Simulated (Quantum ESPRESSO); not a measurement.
**Electronic-structure run, with input and output: Br (part 1 of 3)**

- system: Br (4 atoms in the cell)
- method: Kohn-Sham DFT of a periodic cell, r2SCAN, SG15 PBE 1.2, no spin polarisation (Quantum ESPRESSO 7.5)

The structure derives from an entry of the Crystallography Open Database.

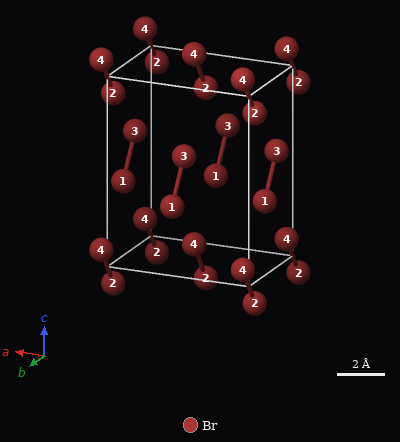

Fig. 1: The structure (ball-and-stick view of the cell 2 times as large as that of the calculation, set on its symmetry axes, seen at an oblique angle; atoms are numbered from 1 in the order of the input). An atom can appear more than once, as a periodic image.

Results in brief

| quantity | value |
| --- | --- |
| outcome | converged |
| space group (tolerance 0.01 Å) | Cmce (64) |
| electrons treated | 28 |
| free energy | −1468.9486 eV |
| Fermi energy | 2.280 eV |
| gap on the k-point mesh | 2.17 eV |
| gap on the band path | 2.11 eV |
| pressure | 1.03 GPa |
| largest force (length of the vector) | 0.816 eV/Å |
| hardware | 2 threads of Intel Xeon (Granite Rapids), 192 GiB of memory available, shared host |
| wall time | 5.2 min (CPU time 10 min) |
| peak memory | 0.32 GiB |

Remarks

Further notes kept with the run: potentials made for another functional. Notes on the run: eigenvalues not converged. Points of doubt noted for this run: potentials made for another functional.

Input file
```
&CONTROL
  calculation = 'scf'
  prefix = 'pwscf'
  outdir = './tmp'
  pseudo_dir = './pseudo'
  tprnfor = .true.
  tstress = .true.
  disk_io = 'low'
/
&SYSTEM
  ibrav = 0
  celldm(1) = 8
  nat = 4
  ntyp = 1
  ecutwfc = 46
  nbnd = 21
  input_dft = 'r2scan'
  occupations = 'smearing'
  smearing = 'fd'
  degauss = 0.00367493
  nosym = .true.
/
&ELECTRONS
  conv_thr = 1d-08
  electron_maxstep = 120
  mixing_beta = 0.5
/
ATOMIC_SPECIES
Br    79.9040 Br_ONCV_PBE-1.2.upf
CELL_PARAMETERS alat
  0.7944526735810  -0.5486229263437   0.0000000000000
  0.7944526735810   0.5486229263437   0.0000000000000
  0.0000000000000   0.0000000000000   2.0556204567914
ATOMIC_POSITIONS crystal
Br     0.3651000000    0.6349000000    0.3901000000
Br     0.1349000000    0.8651000000    0.8901000000
Br     0.6349000000    0.3651000000    0.6099000000
Br     0.8651000000    0.1349000000    0.1099000000
K_POINTS automatic
7 7 3 0 0 0
```

File bands.in
```
&CONTROL
  calculation = 'bands'
  prefix = 'pwscf'
  outdir = './tmp'
  pseudo_dir = './pseudo'
  disk_io = 'low'
  verbosity = 'high'
/
&SYSTEM
  ibrav = 0
  celldm(1) = 8
  nat = 4
  ntyp = 1
  ecutwfc = 46
  nbnd = 21
  input_dft = 'r2scan'
  occupations = 'smearing'
  smearing = 'fd'
  degauss = 0.00367493
  nosym = .true.
/
&ELECTRONS
  conv_thr = 1d-08
  electron_maxstep = 120
  mixing_beta = 0.5
  diago_full_acc = .true.
  startingwfc = 'random'
/
ATOMIC_SPECIES
Br    79.9040 Br_ONCV_PBE-1.2.upf
CELL_PARAMETERS alat
  0.7944526735810  -0.5486229263437   0.0000000000000
  0.7944526735810   0.5486229263437   0.0000000000000
  0.0000000000000   0.0000000000000   2.0556204567914
ATOMIC_POSITIONS crystal
Br     0.3651000000    0.6349000000    0.3901000000
Br     0.1349000000    0.8651000000    0.8901000000
Br     0.6349000000    0.3651000000    0.6099000000
Br     0.8651000000    0.1349000000    0.1099000000
K_POINTS crystal
60
 0.0000000000  0.0000000000  0.0000000000 1
 0.0527458215 -0.0527458215  0.0000000000 1
 0.1054916430 -0.1054916430  0.0000000000 1
 0.1582374645 -0.1582374645  0.0000000000 1
 0.2109832860 -0.2109832860  0.0000000000 1
 0.2637291075 -0.2637291075  0.0000000000 1
 0.3164749290 -0.3164749290  0.0000000000 1
 0.3692207505 -0.3692207505  0.0000000000 1
 0.2769155629 -0.4019155629  0.0000000000 1
 0.1846103753 -0.4346103753  0.0000000000 1
 0.0923051876 -0.4673051876  0.0000000000 1
 0.0000000000 -0.5000000000  0.0000000000 1
 0.0000000000 -0.5000000000 -0.2500000000 1
 0.0000000000 -0.5000000000 -0.5000000000 1
 0.0923051876 -0.4673051876 -0.5000000000 1
 0.1846103753 -0.4346103753 -0.5000000000 1
 0.2769155629 -0.4019155629 -0.5000000000 1
 0.3692207505 -0.3692207505 -0.5000000000 1
 0.3230681567 -0.3230681567 -0.5000000000 1
 0.2769155629 -0.2769155629 -0.5000000000 1
 0.2307629691 -0.2307629691 -0.5000000000 1
 0.1846103753 -0.1846103753 -0.5000000000 1
 0.1384577814 -0.1384577814 -0.5000000000 1
 0.0923051876 -0.0923051876 -0.5000000000 1
 0.0461525938 -0.0461525938 -0.5000000000 1
 0.0000000000  0.0000000000 -0.5000000000 1
 0.0000000000  0.0000000000 -0.2500000000 1
 0.0000000000  0.0000000000  0.0000000000 1
-0.0625000000 -0.0625000000  0.0000000000 1
-0.1250000000 -0.1250000000  0.0000000000 1
-0.1875000000 -0.1875000000  0.0000000000 1
-0.2500000000 -0.2500000000  0.0000000000 1
-0.3125000000 -0.3125000000  0.0000000000 1
-0.3750000000 -0.3750000000  0.0000000000 1
-0.4375000000 -0.4375000000  0.0000000000 1
-0.5000000000 -0.5000000000  0.0000000000 1
-0.4564069168 -0.5435930832  0.0000000000 1
-0.4128138337 -0.5871861663  0.0000000000 1
-0.3692207505 -0.6307792495  0.0000000000 1
-0.3692207505 -0.6307792495 -0.1666666667 1
-0.3692207505 -0.6307792495 -0.3333333333 1
-0.3692207505 -0.6307792495 -0.5000000000 1
-0.4128138337 -0.5871861663 -0.5000000000 1
-0.4564069168 -0.5435930832 -0.5000000000 1
-0.5000000000 -0.5000000000 -0.5000000000 1
-0.5000000000 -0.5000000000 -0.3333333333 1
-0.5000000000 -0.5000000000 -0.1666666667 1
-0.5000000000 -0.5000000000  0.0000000000 1
 0.0000000000  0.0000000000 -0.5000000000 1
-0.0454545455 -0.0454545455 -0.5000000000 1
-0.0909090909 -0.0909090909 -0.5000000000 1
-0.1363636364 -0.1363636364 -0.5000000000 1
-0.1818181818 -0.1818181818 -0.5000000000 1
-0.2272727273 -0.2272727273 -0.5000000000 1
-0.2727272727 -0.2727272727 -0.5000000000 1
-0.3181818182 -0.3181818182 -0.5000000000 1
-0.3636363636 -0.3636363636 -0.5000000000 1
-0.4090909091 -0.4090909091 -0.5000000000 1
-0.4545454545 -0.4545454545 -0.5000000000 1
-0.5000000000 -0.5000000000 -0.5000000000 1
```

Command:
```bash
OMP_NUM_THREADS=1 mpirun -n 2 pw.x -nk 2 -in pw.in > pw.out
OMP_NUM_THREADS=1 mpirun -n 2 pw.x -nk 2 -in bands.in > bands.out
```

The program's output
```
This program is part of the open-source Quantum ESPRESSO suite
     for quantum simulation of materials; please cite
         "P. Giannozzi et al., J. Phys.:Condens. Matter 21 395502 (2009);
         "P. Giannozzi et al., J. Phys.:Condens. Matter 29 465901 (2017);
         "P. Giannozzi et al., J. Chem. Phys. 152 154105 (2020);
          URL
     in publications or presentations arising from this work. More details at

     IMPORTANT: XC functional enforced from input :
     Exchange-correlation= R2SCAN
                           (   0   0   0   0   0 497 498)
     Any further DFT definition will be discarded
     Please, verify this is what you really want

     K-points division:     npool     =       2
     Subspace diagonalization in iterative solution of the eigenvalue problem:
     a serial algorithm will be used

     G-vector sticks info
     --------------------
     sticks:   dense  smooth     PW     G-vecs:    dense   smooth      PW
     Sum         817     817    245                38711    38711    6287

     Using Slab Decomposition

     bravais-lattice index     =            0
     lattice parameter (alat)  =       8.0000  a.u.
     unit-cell volume          =     917.4552 (a.u.)^3
     number of atoms/cell      =            4
     number of atomic types    =            1
     number of electrons       =        28.00
     number of Kohn-Sham states=           21
     kinetic-energy cutoff     =      46.0000  Ry
     charge density cutoff     =     184.0000  Ry
     scf convergence threshold =      1.0E-08
     mixing beta               =       0.5000
     number of iterations used =            8  plain     mixing
     Exchange-correlation= R2SCAN
                           (   0   0   0   0   0 497 498)

     celldm(1)=   8.000000  celldm(2)=   0.000000  celldm(3)=   0.000000
     celldm(4)=   0.000000  celldm(5)=   0.000000  celldm(6)=   0.000000

     crystal axes: (cart. coord. in units of alat)
               a(1) = (   0.794453  -0.548623   0.000000 )
               a(2) = (   0.794453   0.548623   0.000000 )
               a(3) = (   0.000000   0.000000   2.055620 )

     reciprocal axes: (cart. coord. in units 2 pi/alat)
               b(1) = (  0.629364 -0.911373  0.000000 )
               b(2) = (  0.629364  0.911373 -0.000000 )
               b(3) = ( -0.000000  0.000000  0.486471 )

     PseudoPot. # 1 for Br read from file:
     Br_ONCV_PBE-1.2.upf
     Pseudo is Norm-conserving, Zval =  7.0
     Generated using ONCVPSP code by D. R. Hamann
     Using radial grid of  602 points,  6 beta functions with:
                l(1) =   0
                l(2) =   0
                l(3) =   1
                l(4) =   1
                l(5) =   2
                l(6) =   2

     atomic species   valence    mass     pseudopotential
     Br                7.00    79.90400     Br( 1.00)

     No symmetry found

   Cartesian axes

     site n.     atom                  positions (alat units)
         1        Br     tau(   1) = (   0.7944527   0.1480185   0.8018975  )
         2        Br     tau(   2) = (   0.7944527   0.4006045   1.8297078  )
         3        Br     tau(   3) = (   0.7944527  -0.1480185   1.2537229  )
         4        Br     tau(   4) = (   0.7944527  -0.4006045   0.2259127  )

     number of k points=    74  Fermi-Dirac smearing, width (Ry)=  0.0037
                       cart. coord. in units 2pi/alat
        k(    1) = (   0.0000000   0.0000000   0.0000000), wk =   0.0136054
        k(    2) = (   0.0000000   0.0000000   0.1621570), wk =   0.0272109
        k(    3) = (   0.0899092   0.1301961   0.0000000), wk =   0.0272109
        k(    4) = (   0.0899092   0.1301961   0.1621570), wk =   0.0272109
        k(    5) = (   0.0899092   0.1301961  -0.1621570), wk =   0.0272109
        k(    6) = (   0.1798183   0.2603922   0.0000000), wk =   0.0272109
        k(    7) = (   0.1798183   0.2603922   0.1621570), wk =   0.0272109
        k(    8) = (   0.1798183   0.2603922  -0.1621570), wk =   0.0272109
        k(    9) = (   0.2697275   0.3905883   0.0000000), wk =   0.0272109
        k(   10) = (   0.2697275   0.3905883   0.1621570), wk =   0.0272109
        k(   11) = (   0.2697275   0.3905883  -0.1621570), wk =   0.0272109
        k(   12) = (   0.0899092  -0.1301961   0.0000000), wk =   0.0272109
        k(   13) = (   0.0899092  -0.1301961   0.1621570), wk =   0.0272109
        k(   14) = (   0.0899092  -0.1301961  -0.1621570), wk =   0.0272109
        k(   15) = (   0.1798183  -0.0000000   0.0000000), wk =   0.0272109
        k(   16) = (   0.1798183  -0.0000000   0.1621570), wk =   0.0272109
        k(   17) = (   0.1798183  -0.0000000  -0.1621570), wk =   0.0272109
        k(   18) = (   0.2697275   0.1301961   0.0000000), wk =   0.0272109
        k(   19) = (   0.2697275   0.1301961   0.1621570), wk =   0.0272109
        k(   20) = (   0.2697275   0.1301961  -0.1621570), wk =   0.0272109
        k(   21) = (   0.3596366   0.2603922   0.0000000), wk =   0.0272109
        k(   22) = (   0.3596366   0.2603922   0.1621570), wk =   0.0272109
        k(   23) = (   0.3596366   0.2603922  -0.1621570), wk =   0.0272109
        k(   24) = (  -0.1798183  -0.5207844   0.0000000), wk =   0.0272109
        k(   25) = (  -0.1798183  -0.5207844   0.1621570), wk =   0.0272109
        k(   26) = (  -0.1798183  -0.5207844  -0.1621570), wk =   0.0272109
        k(   27) = (  -0.0899092  -0.3905883   0.0000000), wk =   0.0272109
        k(   28) = (  -0.0899092  -0.3905883   0.1621570), wk =   0.0272109
        k(   29) = (  -0.0899092  -0.3905883  -0.1621570), wk =   0.0272109
        k(   30) = (  -0.0000000  -0.2603922   0.0000000), wk =   0.0272109
        k(   31) = (  -0.0000000  -0.2603922   0.1621570), wk =   0.0272109
        k(   32) = (  -0.0000000  -0.2603922  -0.1621570), wk =   0.0272109
        k(   33) = (   0.1798183  -0.2603922   0.0000000), wk =   0.0272109
        k(   34) = (   0.1798183  -0.2603922   0.1621570), wk =   0.0272109
        k(   35) = (   0.1798183  -0.2603922  -0.1621570), wk =   0.0272109
        k(   36) = (   0.2697275  -0.1301961   0.0000000), wk =   0.0272109
        k(   37) = (   0.2697275  -0.1301961   0.1621570), wk =   0.0272109
        k(   38) = (   0.2697275  -0.1301961  -0.1621570), wk =   0.0272109
        k(   39) = (   0.3596366  -0.0000000   0.0000000), wk =   0.0272109
        k(   40) = (   0.3596366  -0.0000000   0.1621570), wk =   0.0272109
        k(   41) = (   0.3596366  -0.0000000  -0.1621570), wk =   0.0272109
        k(   42) = (   0.4495458   0.1301961   0.0000000), wk =   0.0272109
        k(   43) = (   0.4495458   0.1301961   0.1621570), wk =   0.0272109
        k(   44) = (   0.4495458   0.1301961  -0.1621570), wk =   0.0272109
        k(   45) = (  -0.0899092  -0.6509806   0.0000000), wk =   0.0272109
        k(   46) = (  -0.0899092  -0.6509806   0.1621570), wk =   0.0272109
        k(   47) = (  -0.0899092  -0.6509806  -0.1621570), wk =   0.0272109
        k(   48) = (  -0.0000000  -0.5207844   0.0000000), wk =   0.0272109
        k(   49) = (  -0.0000000  -0.5207844   0.1621570), wk =   0.0272109
        k(   50) = (  -0.0000000  -0.5207844  -0.1621570), wk =   0.0272109
        k(   51) = (   0.0899092  -0.3905883   0.0000000), wk =   0.0272109
        k(   52) = (   0.0899092  -0.3905883   0.1621570), wk =   0.0272109
        k(   53) = (   0.0899092  -0.3905883  -0.1621570), wk =   0.0272109
        k(   54) = (   0.2697275  -0.3905883   0.0000000), wk =   0.0272109
        k(   55) = (   0.2697275  -0.3905883   0.1621570), wk =   0.0272109
        k(   56) = (   0.2697275  -0.3905883  -0.1621570), wk =   0.0272109
        k(   57) = (   0.3596366  -0.2603922   0.0000000), wk =   0.0272109
        k(   58) = (   0.3596366  -0.2603922   0.1621570), wk =   0.0272109
        k(   59) = (   0.3596366  -0.2603922  -0.1621570), wk =   0.0272109
        k(   60) = (   0.4495458  -0.1301961   0.0000000), wk =   0.0272109
        k(   61) = (   0.4495458  -0.1301961   0.1621570), wk =   0.0272109
        k(   62) = (   0.4495458  -0.1301961  -0.1621570), wk =   0.0272109
        k(   63) = (   0.5394550  -0.0000000   0.0000000), wk =   0.0272109
        k(   64) = (   0.5394550  -0.0000000   0.1621570), wk =   0.0272109
        k(   65) = (   0.5394550  -0.0000000  -0.1621570), wk =   0.0272109
        k(   66) = (  -0.0000000  -0.7811767   0.0000000), wk =   0.0272109
        k(   67) = (  -0.0000000  -0.7811767   0.1621570), wk =   0.0272109
        k(   68) = (  -0.0000000  -0.7811767  -0.1621570), wk =   0.0272109
        k(   69) = (   0.0899092  -0.6509806   0.0000000), wk =   0.0272109
        k(   70) = (   0.0899092  -0.6509806   0.1621570), wk =   0.0272109
        k(   71) = (   0.0899092  -0.6509806  -0.1621570), wk =   0.0272109
        k(   72) = (   0.1798183  -0.5207844   0.0000000), wk =   0.0272109
        k(   73) = (   0.1798183  -0.5207844   0.1621570), wk =   0.0272109
        k(   74) = (   0.1798183  -0.5207844  -0.1621570), wk =   0.0272109

     Dense  grid:    38711 G-vectors     FFT dimensions: (  36,  36,  72)

     WARNING: libxc functional with ID  497 depends
      on external parameters: check the user_guide of
      QE if you need to modify them or to check their
      default values.

     WARNING: libxc functional with ID  498 depends
      on external parameters: check the user_guide of
      QE if you need to modify them or to check their
      default values.

     Initial potential from superposition of free atoms

     starting charge      27.9606, renormalised to      28.0000
     Starting wfcs are random

     Self-consistent Calculation

     iteration #  1     ecut=    46.00 Ry     beta= 0.50
     Davidson diagonalization with overlap
     ethr =  1.00E-02,  avg # of iterations = 11.5

     total energy              =    -107.83935669 Ry
     estimated scf accuracy    <       0.61893816 Ry

     iteration #  2     ecut=    46.00 Ry     beta= 0.50
     Davidson diagonalization with overlap
     ethr =  2.21E-03,  avg # of iterations =  2.0

     total energy              =    -107.93506452 Ry
     estimated scf accuracy    <       0.15214641 Ry

     iteration #  3     ecut=    46.00 Ry     beta= 0.50
     Davidson diagonalization with overlap
     ethr =  5.43E-04,  avg # of iterations =  2.6

     total energy              =    -107.95441598 Ry
     estimated scf accuracy    <       0.00347337 Ry

     iteration #  4     ecut=    46.00 Ry     beta= 0.50
     Davidson diagonalization with overlap
     c_bands:  1 eigenvalues not converged
     c_bands:  1 eigenvalues not converged
     c_bands:  1 eigenvalues not converged
     c_bands:  1 eigenvalues not converged
     c_bands:  2 eigenvalues not converged
     c_bands:  1 eigenvalues not converged
     c_bands:  1 eigenvalues not converged
     c_bands:  1 eigenvalues not converged
     c_bands:  1 eigenvalues not converged
     c_bands:  1 eigenvalues not converged
     c_bands:  1 eigenvalues not converged
     c_bands:  2 eigenvalues not converged
     c_bands:  1 eigenvalues not converged
     c_bands:  1 eigenvalues not converged
     c_bands:  1 eigenvalues not converged
     c_bands:  1 eigenvalues not converged
     c_bands:  2 eigenvalues not converged
     c_bands:  1 eigenvalues not converged
     c_bands:  1 eigenvalues not converged
     ethr =  1.24E-05,  avg # of iterations = 18.2

     total energy              =    -107.96475837 Ry
     estimated scf accuracy    <       0.00135152 Ry

     iteration #  5     ecut=    46.00 Ry     beta= 0.50
     Davidson diagonalization with overlap
     c_bands:  1 eigenvalues not converged
     ethr =  4.83E-06,  avg # of iterations =  4.7

     total energy              =    -107.96557310 Ry
     estimated scf accuracy    <       0.00164515 Ry

     iteration #  6     ecut=    46.00 Ry     beta= 0.50
     Davidson diagonalization with overlap
     ethr =  4.83E-06,  avg # of iterations =  2.0

     total energy              =    -107.96563540 Ry
     estimated scf accuracy    <       0.00020787 Ry

     iteration #  7     ecut=    46.00 Ry     beta= 0.50
     Davidson diagonalization with overlap
     ethr =  7.42E-07,  avg # of iterations =  2.5

     total energy              =    -107.96569173 Ry
     estimated scf accuracy    <       0.00005354 Ry

     iteration #  8     ecut=    46.00 Ry     beta= 0.50
     Davidson diagonalization with overlap
     ethr =  1.91E-07,  avg # of iterations =  4.0

     total energy              =    -107.96572255 Ry
     estimated scf accuracy    <       0.00002435 Ry

     iteration #  9     ecut=    46.00 Ry     beta= 0.50
     Davidson diagonalization with overlap
     ethr =  8.70E-08,  avg # of iterations =  1.4

     total energy              =    -107.96572655 Ry
     estimated scf accuracy    <       0.00000393 Ry

     iteration # 10     ecut=    46.00 Ry     beta= 0.50
     Davidson diagonalization with overlap
     ethr =  1.40E-08,  avg # of iterations =  4.0

     total energy              =    -107.96572821 Ry
     estimated scf accuracy    <       0.00000078 Ry

     iteration # 11     ecut=    46.00 Ry     beta= 0.50
     Davidson diagonalization with overlap
     ethr =  2.79E-09,  avg # of iterations =  3.6

     total energy              =    -107.96572856 Ry
     estimated scf accuracy    <       0.00000023 Ry

     iteration # 12     ecut=    46.00 Ry     beta= 0.50
     Davidson diagonalization with overlap
     ethr =  8.37E-10,  avg # of iterations =  4.0

     total energy              =    -107.96572864 Ry
     estimated scf accuracy    <       0.00000001 Ry

     iteration # 13     ecut=    46.00 Ry     beta= 0.50
     Davidson diagonalization with overlap
     ethr =  5.22E-11,  avg # of iterations =  4.5

     total energy              =    -107.96572865 Ry
     estimated scf accuracy    <       0.00000001 Ry

     iteration # 14     ecut=    46.00 Ry     beta= 0.50
     Davidson diagonalization with overlap
     ethr =  4.99E-11,  avg # of iterations =  3.1

     End of self-consistent calculation

          k = 0.0000 0.0000 0.0000 (  4863 PWs)   bands (ev):

   -15.4672 -15.1422 -12.4951 -11.8052  -3.8707  -2.8477  -1.0486  -1.0368
    -0.5753  -0.5359   0.2386   0.8275   1.1002   1.1413   3.3321   4.0906
     7.6945   8.3693   9.0681  10.7788  10.8270

          k = 0.0000 0.0000 0.1622 (  4846 PWs)   bands (ev):

   -15.3959 -15.2349 -12.3164 -11.9734  -3.6607  -3.1719  -0.9065  -0.8287
    -0.5655  -0.5458   0.2368   0.5773   1.1103   1.1308   3.4142   3.7831
     8.1114   8.4980   9.5631  10.4448  10.7452

          k = 0.0899 0.1302 0.0000 (  4853 PWs)   bands (ev):

   -15.4244 -15.1285 -12.4622 -11.8434  -3.8714  -2.9396  -1.3016  -1.2122
    -0.7077  -0.6802   0.4443   0.9122   1.0297   1.0755   3.3376   4.0425
     8.1623   8.6670   9.4863  10.5745  10.7059

          k = 0.0899 0.1302 0.1622 (  4843 PWs)   bands (ev):

   -15.3587 -15.2119 -12.3022 -11.9943  -3.6774  -3.2260  -1.2438  -1.0353
    -0.6809  -0.6745   0.3846   0.7133   1.0492   1.0713   3.4965   3.8550
     8.3644   8.7431   9.8970  10.3773  10.9162

          k = 0.0899 0.1302-0.1622 (  4843 PWs)   bands (ev):
```
